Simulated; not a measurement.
```yaml
crystal:
  lattice:
    - [2.94194, 0.00000, 0.00000]
    - [-1.47097, 2.54779, 0.00000]
    - [0.00000, 0.00000, 5.47657]
  atoms:
    - { symbol: Nb, position: [0.33333, 0.66667, 0.25000] }
    - { symbol: Nb, position: [0.66667, 0.33333, 0.75000] }
    - { symbol: N, position: [0.00000, 0.00000, 0.00000] }
    - { symbol: N, position: [0.00000, 0.00000, 0.50000] }
```

Space group P6₃/mmc.

These are results of DFT LDA, scalar-relativistic, plane waves, PAW, not measurements.

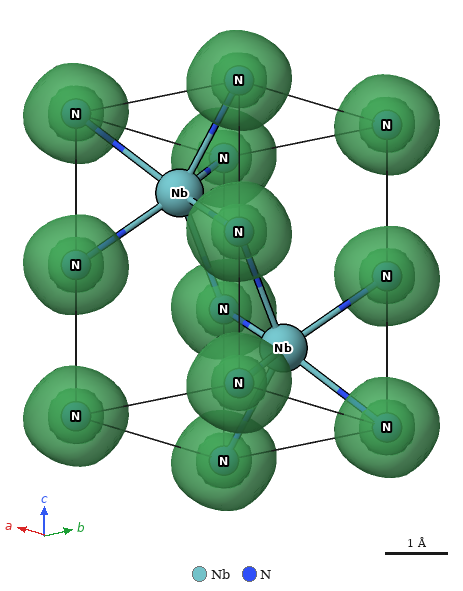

NbN. Isosurface of the ELF at 0.7 (green), seen at an oblique angle. Only the valence region is drawn (cores and ρ < 0.01 e/Å³ removed). Sticks mark near contacts.

Core electrons are frozen (PAW), and the valence fields are smoothed inside the atomic spheres.

> Where are the electrons localised?

The surface consists of two regions wrapped around N (the valence shell of each), counted in one cell of 4 atoms. Any copies at cell faces, edges or corners count once. Along the contacts the grid gives the following. Nb–N (2.18 Å): the ELF peaks at about 0.80 in the valence shell of N, 0.7 Å from its nucleus, and drops to about 0.20 between the two atoms (no shared electron pair shows on this line). Nb–Nb (2.94 Å): the ELF is about 0.25 at the midpoint (no shared electron pair shows on this line).

> Does the calculation make it a metal, or give it a gap?

It has no gap at the Fermi level in this calculation; for some compounds with open d or f shells that is a failure of the functional, or of the magnetic order tried, and not a property.

The LDA cell relaxation behind this (4 atoms in its input) took 2.1 min (wall time) on one thread of Intel Xeon at 2.5 GHz (Skylake/Cascade Lake), with a peak memory of 0.45 GiB. The command was `dft run input.yaml --threads 1 --pin off --max-ram 3072MiB --backend cpu --events-out ev --progress --plain --runs-dir out`. The host was shared, and the program was a development build.
